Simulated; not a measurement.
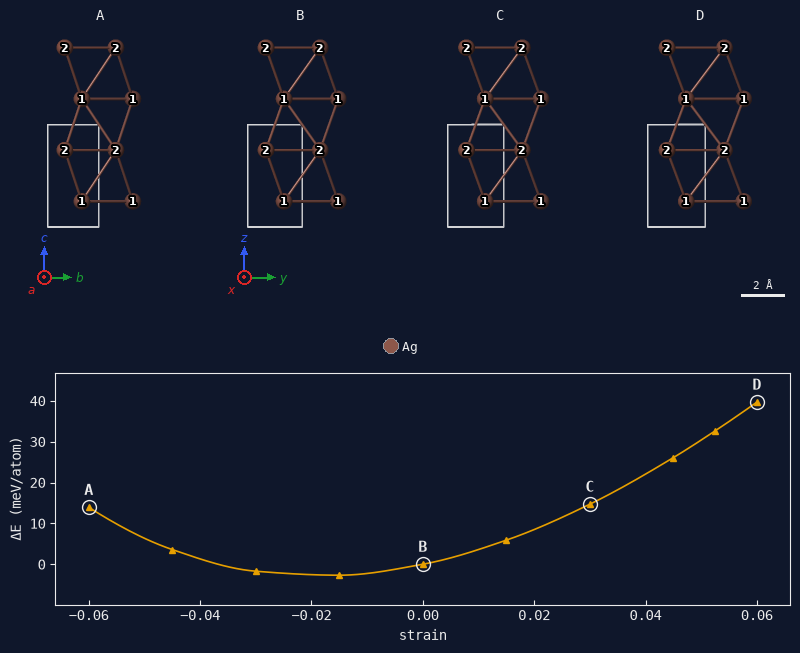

Energy scan for a crystal of Ag (P6_3/mmc), in which the cell is strained along y alone, with the atoms kept at their fractional coordinates. x, y and z are the Cartesian axes of the input. The lettered frames are marked on the plot. Style: ball-and-stick. Shown: the cell of the calculation, repeated 2 × 2 × 2 with one cell outlined, along the a axis.

The calculation used an electronic-structure code, DFT r2SCAN, scalar-relativistic, plane waves, PAW. Settings: plane-wave cutoff 500 eV; k-point mesh 18 × 18 × 10; occupations gaussian; smearing width 0.15 eV; no spin polarisation. Energies (free energies at the smearing named) are counted from the cell as listed in its source, which wasn't relaxed.

Q: Describe the profile.

A: The lowest computed point lies at the strain −0.015 (−2.7 meV/atom). At the ends of the scan the energy is 13.9 meV/atom (−0.06) and 39.7 meV/atom (0.06). The unrelaxed reference is under a pressure of −2.6 GPa, which tilts the curve. The distortion takes the space group from P6_3/mmc to Cmcm. At the strain −0.06 the cell of the drawing goes b 2.930 → 2.799 Å, γ 120.0° → 121.6°.

The computed points:

| strain | ΔE (meV/atom) |
| --- | --- |
| −0.0600 | 13.9 |
| −0.0450 | 3.6 |
| −0.0300 | −1.7 |
| −0.0150 | −2.7 |
| 0.0000 | 0.0 |
| 0.0150 | 5.9 |
| 0.0300 | 14.7 |
| 0.0450 | 26.1 |
| 0.0525 | 32.6 |
| 0.0600 | 39.7 |

Cost: 10 of the runs behind this (r2SCAN single point; inputs of 2 atoms) took 41 to 91 s of wall time each (median 70 s), on one thread of Intel Xeon at 2.5 GHz (Skylake/Cascade Lake). Launch command: `dft run input.yaml --threads 1 --pin off --max-ram 2560MiB --backend cpu --events-out ev --progress --plain --runs-dir out`. The hosts were shared, so the times are rough. The program was a development build.
